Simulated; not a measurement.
Read the following structure.

Space group P-3m1 (No. 164). a = 4.297 Å, b = 4.297 Å, c = 5.396 Å, α = 90.00°, β = 90.00°, γ = 120.00°
```tsv
atom	site	symmetry	x	y	z
Te	2d	3m.	0.3333	0.6667	0.2374
Pt	1a	-3m.	0.0000	0.0000	0.0000
```

### What does this file describe?

It has the composition Te2Pt. It belongs to space group P-3m1 (No. 164) and has a primitive hexagonal lattice. Prototype: cadmium iodide (CdI₂, 1T) type. It has 3 atoms to the cell (2 Te, 1 Pt). Around each Te lie three Pt in a trigonal pyramidal arrangement at 2.79 Å. Around each Pt lie six Te in a distorted octahedral arrangement at 2.79 Å. The contacts within bonding distance build Te2Pt layers parallel to (001).

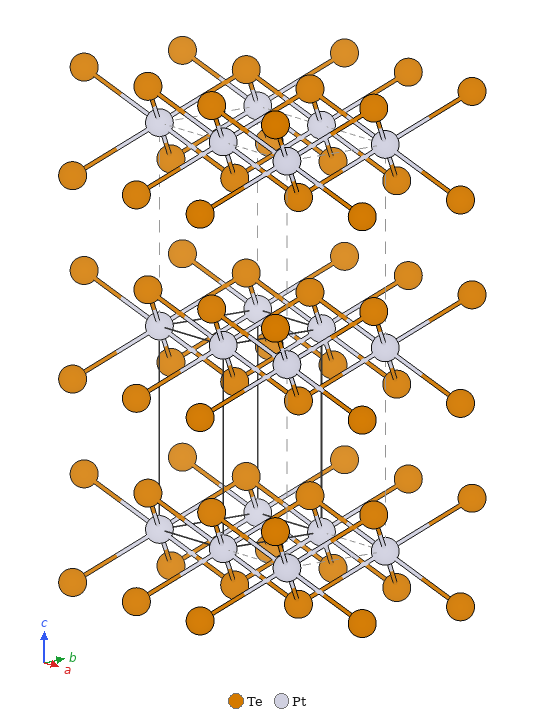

Crystal structure, ball-and-stick style, seen slightly off an axis. Shown are 2×1×2 repeats of the conventional unit cell, one of them outlined in solid lines. A few atoms beyond the faces are included.

Starting structure: a structure as deposited in the Crystallography Open Database. Later steps of the study changed the cell or its atoms. The atoms were relaxed in a fixed cell with DFT PBE+D3(BJ), scalar-relativistic, plane waves, PAW.

At this level of theory the cell isn't at rest (stretched, at -8 GPa), so its distances can differ from those at equilibrium, the more so the softer the solid.

Run time: the PBE+D3(BJ) relaxation behind this (3 atoms in its input) took 2.3 min of wall time on one thread (processor not recorded). The program was a development build.
